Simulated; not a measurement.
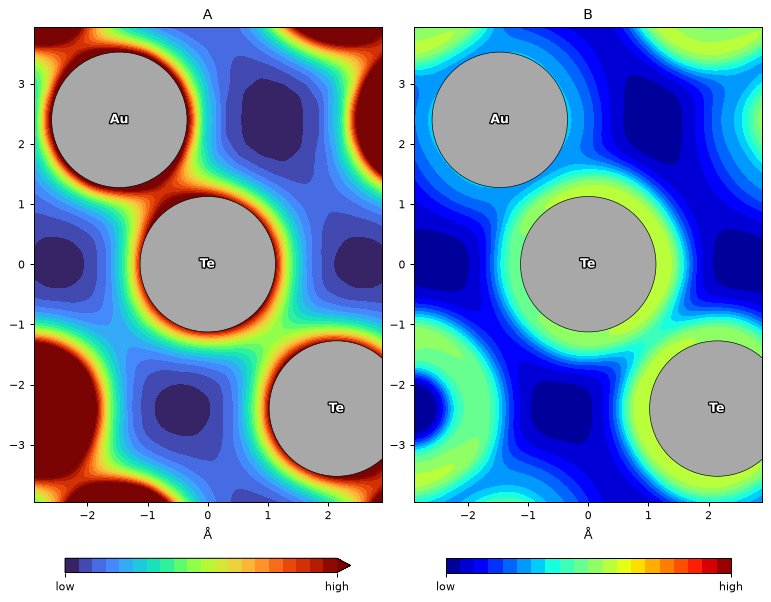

Te$_{2}$Au: 2 fields on the (110) plane of the conventional cell, with unlabelled colour scales. Grey discs cover the atomic cores.

Space group P-3m1; computed without spin polarisation.

All numbers below come from an electronic-structure code, DFT PBEsol, scalar-relativistic, plane waves, PAW.

```yaml
crystal:
  lattice:
    - [4.15539, 0.00000, 0.00000]
    - [-2.07769, 3.59867, 0.00000]
    - [0.00000, 0.00000, 5.08438]
  atoms:
    - { symbol: Te, position: [0.66667, 0.33333, 0.28908] }
    - { symbol: Te, position: [0.33333, 0.66667, 0.71092] }
    - { symbol: Au, position: [0.00000, 0.00000, 0.00000] }
```

**Which field does each panel show? The fields are: electron localisation function and valence pseudo-density.**

Panel A: valence pseudo-density. Panel B: electron localisation function. From the grid: Te–Au (2.81 Å): ρ is about 0.38 e/Å³ halfway; the ELF is about 0.45 at the midpoint and 0.30 at its lowest between the atoms; no localised pair shows between them.

Time and hardware: a run of the PBEsol cell relaxation behind this (3 atoms in its input) took 1.9 min of wall time on one thread of Arm Neoverse V1, with a peak memory of 0.51 GiB. The host was shared, so the time is rough. The program was a development build.
